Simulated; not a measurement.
# CaCd₂P₂: a line through an energy map

One line of a two-coordinate grid on CaCd₂P₂ (P-3m1, No. 164; 5 atoms in the cell): volume per atom at fixed shape is varied, at shift of P4 along [0 0 1] = 0.316 Å.

Computed with an electronic-structure code (DFT PBE, scalar-relativistic, plane waves, PAW, unless a step's input says otherwise).

17 further runs of the same task are left out: 1 that didn't finish, 16 set aside as unsound or not needed.

### 1 Starting point

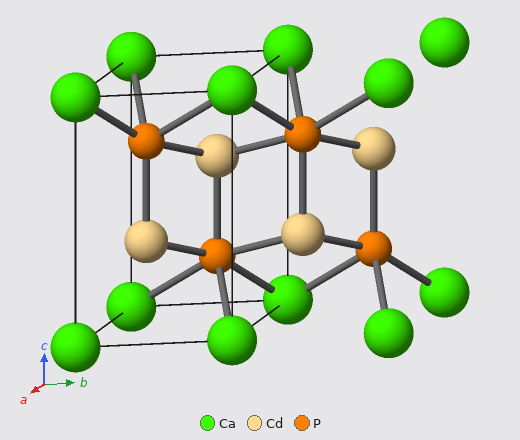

Start, viewed slightly off an axis; calcium green, cadmium orange, phosphorus orange. 1×2×1 cells are drawn. Atoms on the faces are drawn again on the opposite ones.

Coordinates:

```
CELL_PARAMETERS angstrom
4.31240 0.00000 0.00000
-2.15620 3.73465 0.00000
0.00000 0.00000 7.06240
ATOMIC_POSITIONS crystal
Ca 0.00000 0.00000 0.00000
Cd 0.33333 0.66667 0.63896
Cd 0.66667 0.33333 0.36104
P 0.33333 0.66667 0.23936
P 0.66667 0.33333 0.76064
```

This cell was relaxed beforehand with the same method: volume 22.75 Å³/atom, gap on the mesh 0.82 eV.

### 2 What is varied

Atoms count from 1 in the order of the input.

The energy is mapped over a free internal coordinate and the cell.

- shift of P4 along [0 0 1], its symmetry partners moved as symmetry demands (measured in the relaxed cell): 7 values from −0.316 to 0.316 Å
- volume per atom at fixed shape: 7 values from 20.93 to 24.57 Å³

Nothing else is relaxed (all other coordinates fixed). Energies count from the relaxed crystal. Points are written as (first, second).

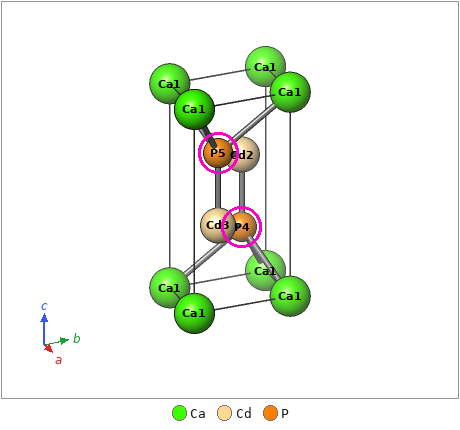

The geometry at (0.316 Å, 20.93 Å³). Rings mark the moved atoms.

### 3 Point (0.316 Å, 20.93 Å³)

The input, input.yaml:

```yaml
crystal:
  lattice:
    - [4.1942243015, 0.0, 0.0]
    - [-2.0971121507, 3.6323047943, 0.0]
    - [0.0, 0.0, 6.8688581243]
  atoms:
    - { symbol: Ca, position: [0.0, 0.0, 0.0] }
    - { symbol: Cd, position: [0.3333333333, 0.6666666667, 0.6389582445] }
    - { symbol: Cd, position: [0.6666666667, 0.3333333333, 0.3610417555] }
    - { symbol: P, position: [0.3333333333, 0.6666666667, 0.2841031207] }
    - { symbol: P, position: [0.6666666667, 0.3333333333, 0.7158968793] }
basis:
  ecutwfc: 420
kpoints:
  mp_grid: { grid: [9, 9, 4] }
hamiltonian:
  xc: pbe
  pseudopotentials: { kind: paw }
scf:
  occupations: { method: gaussian, width: 0.05 }
output:
  forces: true
  stress: true
  eigenvalues: true
```

Command:

```sh
> dft run input.yaml --threads 1 --pin off --max-ram 2048MiB --backend cpu --events-out ev --progress --plain --runs-dir out
```

The log of the run:

```text
Warning: RAYON_NUM_THREADS=1 ignored (pool sized by the plan → 1); use --threads N
Engine: dft, aarch64-unknown-linux-gnu
Pseudopotentials: kind: paw
Pseudopotential: Ca, paw, valence charge 10, recommended cutoff 420 eV (normal), Ca.paw
Pseudopotential: Cd, paw, valence charge 20, recommended cutoff 420 eV (normal), Cd.paw
Pseudopotential: P, paw, valence charge 5, recommended cutoff 420 eV (normal), P.paw
Functional definition: PBE
  parameter kappa = 0.804
  parameter beta = 0.06672455060314922
  exchange = pbe_x(kappa = kappa, mu = beta*pi^2/3)
  correlation = pbe_c(beta = beta)
Crystal: 5 atoms, lattice volume = 104.645 Å³
Basis set: ecut = 420 eV, 1997 PW (Γ), exchange–correlation on 60×60×96 points (8 copies of the dense FFT grid, shifted against one another)
Bands: 36, of which v1, the nominal top of the filled ones, is band 30 counted from 1 (29 counted from 0)
Symmetry: 12 space group operations
Space group: P-3m1 (ITA 164), of the structure as read, at distance tolerance 4.7e-5 Å
k-points: 43 of 324
Non-local potential: Ca, projectors of the file, l = 0: 3, l = 1: 2, l = 2: 2
Non-local potential: Cd, projectors of the file, l = 0: 3, l = 1: 2, l = 2: 2, l = 3: 1
Non-local potential: P, projectors of the file, l = 0: 2, l = 1: 2, l = 2: 2
PAW form: soft (Blöchl's): semilocal exchange-correlation on the pseudo side does not see the compensation charge
PAW one-centre angular grid: Ca, 110 points (default); XC on 64 Gauss nodes
PAW one-centre angular grid: Cd, 590 points (default); XC on 64 Gauss nodes
PAW one-centre angular grid: P, 110 points (default); XC on 64 Gauss nodes
Initial density: superposition of atomic densities (neutral atoms: chi_scale 0, normalization atom), corrected by the library's trained network
Initial wavefunctions: pseudopotential atomic-orbital guess
Functional: x = pbe(κ = 0.804, μ = 0.2195149727645171), c = pbe(β = 0.06672455060314922)
SCF iter   1: F=—  HF=-19838.883259 eV  |F-HF|=—  |Δ(HF+E_count)|=         —  Δρ=1.41e-3  dr2=2.16e-3  ethr=1.77e-3  ⟨swp⟩=9.2  Hψ=7492  notcnv=0
preconditioner: auto → Resta (q_TF=auto, 2.487 Å⁻¹)  ε∞=4.6  [insulator: Δε(μ)=0.656 eV  Ē_g=12.375 eV  σ=0.050 eV  W_gap=1.00  n_scr=22 (ndim 8)  ℏωp=23.5 eV  f_vac=0.015  D(μ)=0.00/eV (n_scr^D=0)  ε∞_Penn≈4.6]
SCF iter   2: F=—  HF=-19838.883376 eV  |F-HF|=—  |Δ(HF+E_count)|=   1.17e-4  Δρ=7.50e-4  dr2=7.63e-4  ethr=3.60e-6  ⟨swp⟩=3.2  Hψ=3351  notcnv=0  defer=10
SCF iter   3: F=—  HF=-19838.883352 eV  |F-HF|=—  |Δ(HF+E_count)|=   2.47e-5  Δρ=3.52e-4  dr2=2.36e-4  ethr=1.27e-6  ⟨swp⟩=2.7  Hψ=2396  notcnv=0  defer=2
automatic band count: iteration 3 solves 35 bands in place of 36: the levels show a gap, and the empty bands left out lie too high to hold charge; the band table lists the bands solved (type scf.n_extra_bands for more)
SCF iter   4: F=—  HF=-19838.883312 eV  |F-HF|=—  |Δ(HF+E_count)|=   3.98e-5  Δρ=1.25e-4  dr2=2.87e-5  ethr=3.94e-7  ⟨swp⟩=3.0  Hψ=2356  notcnv=0  defer=2
SCF iter   5: F=—  HF=-19838.883314 eV  |F-HF|=—  |Δ(HF+E_count)|=   2.40e-6  Δρ=3.29e-5  dr2=2.05e-6  ethr=4.78e-8  ⟨swp⟩=2.0  Hψ=2322  notcnv=0  defer=2
SCF iter   6: F=—  HF=-19838.883314 eV  |F-HF|=—  |Δ(HF+E_count)|=   3.44e-7  Δρ=1.50e-5  dr2=2.94e-7  ethr=3.42e-9  ⟨swp⟩=2.6  Hψ=2281  notcnv=0  defer=2
SCF iter   7: F=-19838.883315 eV  HF=-19838.883315 eV  |F-HF|=2.14e-8  |Δ(HF+E_count)|=   2.22e-7  Δρ=4.51e-6  dr2=5.16e-8  ethr=1.67e-10  ⟨swp⟩=8.2  Hψ=6447  notcnv=0
SCF 1 converged in 7 iterations: F = -19838.883315 eV  dr2 = 5.16e-8
SCF converged after 7 iterations
Free energy (F): -19838.883315 eV
Harris-Foulkes:  -19838.883315 eV  (|F-HF|=2.14e-8)
Internal energy: -19838.883315 eV  (E = F + TS)
E sigma→0 (E₀):  -19838.883315 eV
Fermi energy:    11.302457 eV
--- Per-component energies (eV) ---
  E_band       = -1002.046808
  E_kinetic    = 1436.308182
  E_local      = -8808.668023  (includes V_loc(G=0)·N_el)
  E_nonlocal   = 196.845317
  E_hartree    = 4035.680783
  E_xc         = -619.677012
  E_vxc        = -744.106314  (∫ρ·V_xc dr)
  E_paw        = -10160.329025  (= ΣΔE_a)
  E_vpaw       = -1153.793301  (= ΣTr[D̂ρ^β])
  E_aug_tail   = 0.000027  (compensation charges beyond the density's cutoff)
  E_ewald      = -5919.043564
  E_smearing   = -0.000000  (= −TS)
  E_closure    = -0.000000  (closes the sum)
  Σ components = -19838.883315   (vs F -19838.883315, Δ=0.00e0)
--- Forces (eV/Å), atoms counted from 1 ---
  atom   1  Ca     0.00000000    -0.00000000     0.00000000
  atom   2  Cd     0.00000000    -0.00000000     1.32383655
  atom   3  Cd    -0.00000000     0.00000000    -1.32383655
  atom   4  P     -0.00000000    -0.00000000    -3.34395701
  atom   5  P      0.00000000     0.00000000     3.34395701
  max |Σ_I F_I| component: 1.85e-17 eV/Å
--- Stress (GPa, compression-positive) ---
       10.951142      -0.000000       0.000000
       -0.000000      10.951142       0.000000
        0.000000       0.000000      15.258939
  P = ⅓ Tr σ = 12.3871 GPa (123.871 kbar)
--- Band table (eV; the first three rows and the last of 43) ---
  k-point 0: bands = ["-92.0644", "-92.0626", "-53.1349", "-53.1338", "-53.1338", "-53.1246", "-53.1246", "-53.1230", "-30.4439", "-11.4867", "-11.4216", "-11.4216", "-1.2586", "-0.6815", "1.3416", "1.3416", "1.3643", "1.3643", "1.9126", "1.9126", "1.9927", "2.3249", "2.3249", "2.7763", "5.7186", "9.5507", "9.5507", "10.6548", "10.9724", "10.9724", "11.9853", "12.0850", "12.9931", "13.3546", "13.3546"]
  k-point 1: bands = ["-92.0644", "-92.0626", "-53.1349", "-53.1339", "-53.1339", "-53.1246", "-53.1246", "-53.1229", "-30.4439", "-11.4870", "-11.4216", "-11.4216", "-1.1889", "-0.7220", "1.3382", "1.3382", "1.3670", "1.3670", "1.9166", "1.9166", "1.9950", "2.3207", "2.3207", "2.5283", "6.2626", "9.6777", "9.6777", "9.9261", "10.7148", "10.7148", "11.7404", "12.5048", "13.4443", "13.4443", "13.6069"]
  k-point 2: bands = ["-92.0644", "-92.0626", "-53.1349", "-53.1339", "-53.1339", "-53.1246", "-53.1246", "-53.1230", "-30.4439", "-11.4872", "-11.4216", "-11.4216", "-1.0973", "-0.7835", "1.3349", "1.3349", "1.3696", "1.3696", "1.9206", "1.9206", "2.0017", "2.3155", "2.3164", "2.3164", "6.9153", "9.1894", "9.8883", "9.8883", "10.3949", "10.3949", "11.7121", "12.5586", "13.3841", "13.3841", "14.3929"]
  k-point 42: bands = ["-92.0635", "-92.0635", "-53.1360", "-53.1360", "-53.1354", "-53.1235", "-53.1224", "-53.1224", "-30.4397", "-11.4715", "-11.4641", "-11.4641", "-0.4582", "-0.4582", "1.5428", "1.6747", "1.6909", "1.6909", "1.8419", "1.8614", "1.8614", "2.1673", "3.0326", "3.0326", "5.7895", "5.7895", "6.4509", "8.0347", "9.2301", "9.2301", "13.0913", "13.0913", "14.5250", "15.3520", "15.3520"]
```

It took 18 s on 1 thread of Arm Neoverse N1, shared host; peak memory 0.41 GiB.

On the map this point reads 242 meV/atom.

### 4 Grid point (0.316 Å, 21.54 Å³)

input.yaml: that of step 3 with these lines changed.

```diff
@@ -2,5 +2,5 @@
   lattice:
-    - [4.1942243015, 0.0, 0.0]
-    - [-2.0971121507, 3.6323047943, 0.0]
-    - [0.0, 0.0, 6.8688581243]
+    - [4.2343210638, 0.0, 0.0]
+    - [-2.1171605319, 3.667029609, 0.0]
+    - [0.0, 0.0, 6.9345243719]
   atoms:
```

Command:

```sh
> dft run input.yaml --threads 1 --pin off --max-ram 2048MiB --backend cpu --events-out ev --progress --plain --runs-dir out
```

The log of the run:

```text
[... 36 lines left out ...]
SCF 1 converged in 7 iterations: F = -19839.089479 eV  dr2 = 3.27e-8
SCF converged after 7 iterations
Free energy (F): -19839.089479 eV
Harris-Foulkes:  -19839.089479 eV  (|F-HF|=1.02e-8)
Internal energy: -19839.089479 eV  (E = F + TS)
E sigma→0 (E₀):  -19839.089479 eV
Fermi energy:    10.872612 eV
--- Per-component energies (eV) ---
  E_band       = -1023.137435
  E_kinetic    = 1433.961473
  E_local      = -8898.387234  (includes V_loc(G=0)·N_el)
  E_nonlocal   = 196.718547
  E_hartree    = 4070.743246
  E_xc         = -618.599566
  E_vxc        = -742.651959  (∫ρ·V_xc dr)
  E_paw        = -10160.532594  (= ΣΔE_a)
  E_vpaw       = -1154.269422  (= ΣTr[D̂ρ^β])
  E_aug_tail   = 0.000027  (compensation charges beyond the density's cutoff)
  E_ewald      = -5862.993378
  E_smearing   = -0.000000  (= −TS)
  E_closure    = -0.000000  (closes the sum)
  Σ components = -19839.089479   (vs F -19839.089479, Δ=0.00e0)
--- Forces (eV/Å), atoms counted from 1 ---
  atom   1  Ca     0.00000000     0.00000000     0.00000000
  atom   2  Cd    -0.00000000     0.00000000     1.17293327
  atom   3  Cd     0.00000000    -0.00000000    -1.17293327
  atom   4  P      0.00000000     0.00000000    -3.03900192
  atom   5  P      0.00000000    -0.00000000     3.03900192
  max |Σ_I F_I| component: 2.78e-17 eV/Å
--- Stress (GPa, compression-positive) ---
        8.137253       0.000000       0.000000
       -0.000000       8.137253       0.000000
       -0.000000       0.000000      12.166741
  P = ⅓ Tr σ = 9.4804 GPa (94.804 kbar)
--- Band table (eV; the first three rows and the last of 43) ---
  k-point 0: bands = ["-92.4002", "-92.3987", "-53.4697", "-53.4680", "-53.4680", "-53.4599", "-53.4599", "-53.4592", "-30.9544", "-11.9838", "-11.9283", "-11.9283", "-1.4757", "-0.9254", "1.0582", "1.0582", "1.0792", "1.0792", "1.5909", "1.5909", "1.6653", "1.9771", "1.9771", "2.4171", "5.4307", "9.1555", "9.1555", "10.1901", "10.5227", "10.5227", "11.4327", "11.6081", "12.5848", "12.9394", "12.9394"]
  k-point 1: bands = ["-92.4002", "-92.3987", "-53.4697", "-53.4680", "-53.4680", "-53.4599", "-53.4599", "-53.4592", "-30.9544", "-11.9840", "-11.9283", "-11.9283", "-1.4091", "-0.9643", "1.0551", "1.0551", "1.0816", "1.0816", "1.5945", "1.5945", "1.6676", "1.9734", "1.9734", "2.1897", "5.9477", "9.2777", "9.2777", "9.4686", "10.2792", "10.2792", "11.2746", "12.0027", "13.0194", "13.0194", "13.1261"]
  k-point 2: bands = ["-92.4002", "-92.3987", "-53.4697", "-53.4680", "-53.4680", "-53.4599", "-53.4599", "-53.4592", "-30.9544", "-11.9842", "-11.9283", "-11.9283", "-1.3215", "-1.0235", "1.0522", "1.0522", "1.0839", "1.0839", "1.5981", "1.5981", "1.6737", "1.9696", "1.9696", "1.9920", "6.5778", "8.7470", "9.4790", "9.4790", "9.9754", "9.9754", "11.2705", "12.0571", "12.9607", "12.9607", "13.8587"]
  k-point 42: bands = ["-92.3995", "-92.3995", "-53.4702", "-53.4702", "-53.4694", "-53.4590", "-53.4584", "-53.4584", "-30.9508", "-11.9708", "-11.9657", "-11.9657", "-0.7117", "-0.7117", "1.2437", "1.3700", "1.3877", "1.3877", "1.5260", "1.5442", "1.5442", "1.8334", "2.6620", "2.6620", "5.4621", "5.4621", "6.1784", "7.6819", "8.8567", "8.8567", "12.6498", "12.6498", "14.0510", "14.8347", "14.8347"]
```

It took 18 s on 1 thread of Arm Neoverse N1, shared host; peak memory 0.42 GiB.

Energy on the map's scale: 201 meV/atom.

### 5 Grid point (0.316 Å, 22.14 Å³)

input.yaml: that of step 4 with these lines changed.

```diff
@@ -2,5 +2,5 @@
   lattice:
-    - [4.2343210638, 0.0, 0.0]
-    - [-2.1171605319, 3.667029609, 0.0]
-    - [0.0, 0.0, 6.9345243719]
+    - [4.2737368258, 0.0, 0.0]
+    - [-2.1368684129, 3.7011646602, 0.0]
+    - [0.0, 0.0, 6.9990753491]
   atoms:
```

Command:

```sh
> dft run input.yaml --threads 1 --pin off --max-ram 2048MiB --backend cpu --events-out ev --progress --plain --runs-dir out
```

The log of the run:

```text
[... 36 lines left out ...]
SCF 1 converged in 7 iterations: F = -19839.244521 eV  dr2 = 2.38e-8
SCF converged after 7 iterations
Free energy (F): -19839.244521 eV
Harris-Foulkes:  -19839.244521 eV  (|F-HF|=8.54e-9)
Internal energy: -19839.244521 eV  (E = F + TS)
E sigma→0 (E₀):  -19839.244521 eV
Fermi energy:    10.463396 eV
--- Per-component energies (eV) ---
  E_band       = -1043.263171
  E_kinetic    = 1431.780604
  E_local      = -8985.155625  (includes V_loc(G=0)·N_el)
  E_nonlocal   = 196.612897
  E_hartree    = 4104.747082
  E_xc         = -617.578310
  E_vxc        = -741.272905  (∫ρ·V_xc dr)
  E_paw        = -10160.730954  (= ΣΔE_a)
  E_vpaw       = -1154.725747  (= ΣTr[D̂ρ^β])
  E_aug_tail   = 0.000026  (compensation charges beyond the density's cutoff)
  E_ewald      = -5808.920242
  E_smearing   = -0.000000  (= −TS)
  E_closure    = -0.000000  (closes the sum)
  Σ components = -19839.244521   (vs F -19839.244521, Δ=0.00e0)
--- Forces (eV/Å), atoms counted from 1 ---
  atom   1  Ca     0.00000000    -0.00000000     0.00000000
  atom   2  Cd    -0.00000000     0.00000000     1.03661805
  atom   3  Cd     0.00000000    -0.00000000    -1.03661805
  atom   4  P     -0.00000000     0.00000000    -2.76204465
  atom   5  P      0.00000000    -0.00000000     2.76204465
  max |Σ_I F_I| component: 3.70e-17 eV/Å
--- Stress (GPa, compression-positive) ---
        5.692469       0.000000      -0.000000
        0.000000       5.692469       0.000000
       -0.000000       0.000000       9.460376
  P = ⅓ Tr σ = 6.9484 GPa (69.484 kbar)
--- Band table (eV; the first three rows and the last of 43) ---
  k-point 0: bands = ["-92.7219", "-92.7206", "-53.7905", "-53.7883", "-53.7883", "-53.7812", "-53.7811", "-53.7811", "-31.4402", "-12.4577", "-12.4107", "-12.4107", "-1.6820", "-1.1582", "0.7852", "0.7852", "0.8044", "0.8044", "1.2824", "1.2824", "1.3515", "1.6445", "1.6445", "2.0744", "5.1592", "8.7824", "8.7824", "9.7507", "10.0981", "10.0981", "10.9082", "11.1560", "12.1959", "12.5435", "12.5435"]
  k-point 1: bands = ["-92.7219", "-92.7206", "-53.7905", "-53.7883", "-53.7883", "-53.7812", "-53.7811", "-53.7811", "-31.4402", "-12.4579", "-12.4107", "-12.4107", "-1.6184", "-1.1956", "0.7825", "0.7825", "0.8065", "0.8065", "1.2857", "1.2857", "1.3537", "1.6412", "1.6412", "1.8658", "5.6511", "8.9002", "8.9002", "9.0359", "9.8677", "9.8677", "10.8292", "11.5243", "12.6145", "12.6145", "12.6746"]
  k-point 2: bands = ["-92.7219", "-92.7206", "-53.7905", "-53.7883", "-53.7883", "-53.7812", "-53.7811", "-53.7811", "-31.4402", "-12.4580", "-12.4107", "-12.4107", "-1.5346", "-1.2526", "0.7798", "0.7798", "0.8086", "0.8086", "1.2890", "1.2890", "1.3593", "1.6378", "1.6378", "1.6821", "6.2591", "8.3292", "9.0929", "9.0929", "9.5787", "9.5787", "10.8495", "11.5796", "12.5574", "12.5574", "13.3546"]
  k-point 42: bands = ["-92.7212", "-92.7212", "-53.7906", "-53.7906", "-53.7894", "-53.7803", "-53.7801", "-53.7801", "-31.4372", "-12.4466", "-12.4436", "-12.4436", "-0.9537", "-0.9537", "0.9560", "1.0771", "1.0960", "1.0960", "1.2229", "1.2400", "1.2400", "1.5132", "2.3075", "2.3075", "5.1547", "5.1547", "5.9212", "7.3492", "8.5038", "8.5038", "12.2309", "12.2309", "13.5994", "14.3425", "14.3425"]
```

Wall time 19 s (1 thread of Arm Neoverse N1, shared host); peak memory 0.42 GiB.

That is 170 meV/atom from the zero.

[end of part 1 of 2]
